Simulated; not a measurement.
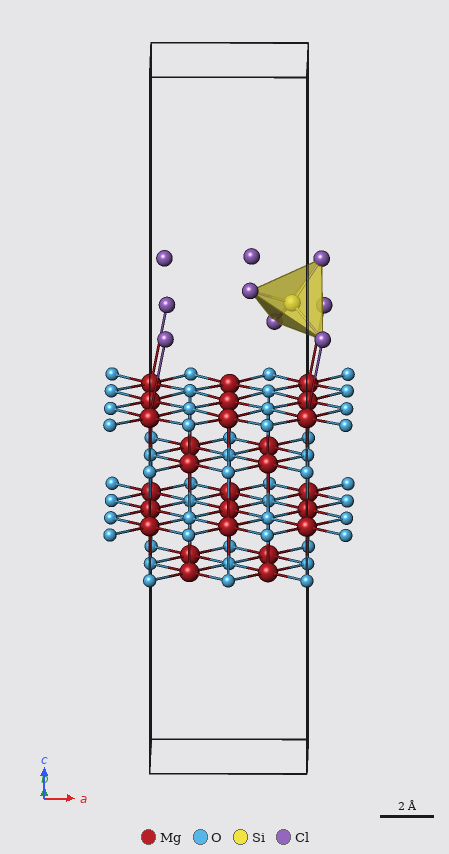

Drawn in the polyhedral manner and seen from the side at a slight tilt. The simulation cell is outlined; an atom on or near a face, edge or corner is repeated at each equivalent position. Some neighbours outside the box are added.

Mg$_{16}$SiCl$_{4}$O$_{16}$, a = 5.95 Å, b = 5.95 Å, c = 27.02 Å, α = 90.00°, β = 90.00°, γ = 90.00°.

The numbers come from DFT PBE+D3(BJ), scalar-relativistic, plane waves, PAW, using plane waves to 420 eV, Brillouin-zone sampling on a 3×3×1 mesh, Gaussian smearing of 0.05 eV, no spin polarisation.

Question: What does the calculation say: metal or gapped?

Answer: A semiconductor at this level, with a gap of 2.86 eV on the k-mesh (the true edges may lie between mesh points, so the gap can be somewhat smaller).

Its origin is a measured structure from the Crystallography Open Database, from which, or from its relaxed cell, a slab was cut and an adsorbate added. The atoms were relaxed in a fixed cell with DFT PBE+D3(BJ), scalar-relativistic, plane waves, PAW, but for 16 held in place.

Run time: a run of the PBE+D3(BJ) relaxation behind this (37 atoms in its input) took 9.4 min (wall time) on 4 threads of Intel Xeon 6975P-C (Granite Rapids), with a peak memory of 3.4 GiB. The host was shared, so the time is rough. The program was a development build.
